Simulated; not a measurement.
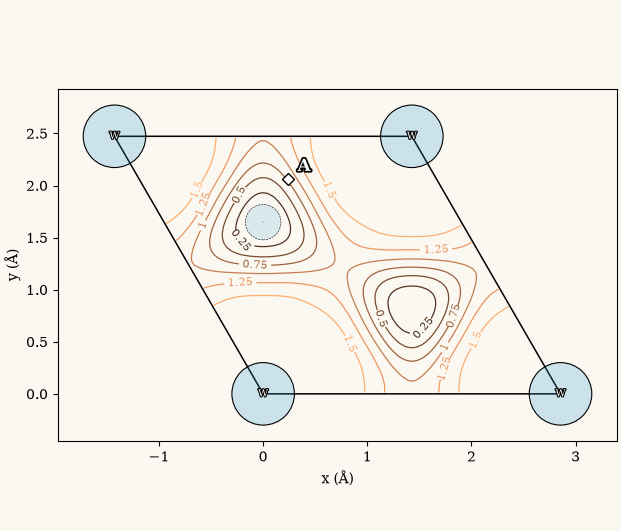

O on a W(111) slab cut from the Fm-3m phase, its upper half relaxed before the scan (3 atoms of substrate and one adsorbate in a 1 × 1 cell). O is moved over the surface cell; relaxed at each place: the height of the adsorbate's atoms; substrate rigid; the origin of the map has the adsorbate above W3. Places are given modulo a cell vector. The map is drawn in real space over the plane of the surface. Grid: 6 × 6 points; 10 points were computed and 26 follow by symmetry. Energies are in eV, from the lowest grid point. With one adsorbate in each 1 × 1 cell, its nearest image is 2.9 Å away, so neighbouring adsorbates interact. The runs have no spin polarisation; a magnetic state may lie lower. All numbers below come from an electronic-structure code, DFT PBE, scalar-relativistic, plane waves, PAW. Settings: cutoff 420 eV, k-mesh 9×9×1, gaussian smearing 0.1 eV, no spin polarisation.

The picture shows contour lines labelled in eV, labelled circles for the atoms of the top layer and small ones for the second layer, the outline of one cell of the plane, the point A. Between grid points the surface is interpolated.

Q: Which way does the force act at A, and how strong is it?

A: A, at (3/6, 5/6) of the cell vectors, is not a stationary point. The computed force is 2.9 eV/Å in the plane, pointing down and left in the picture (components −2.3 and −1.7 eV/Å).

PAW datasets: the set soft_1.

Cost: the run behind this (4 atoms in its input) took 17 min (wall time) on one thread of AMD EPYC 7571. Command: `dft run input.yaml --threads 1 --pin off --max-ram 3072MiB --backend cpu --events-out ev --progress --plain --runs-dir out`. The host was shared with other jobs. The program was a development build.
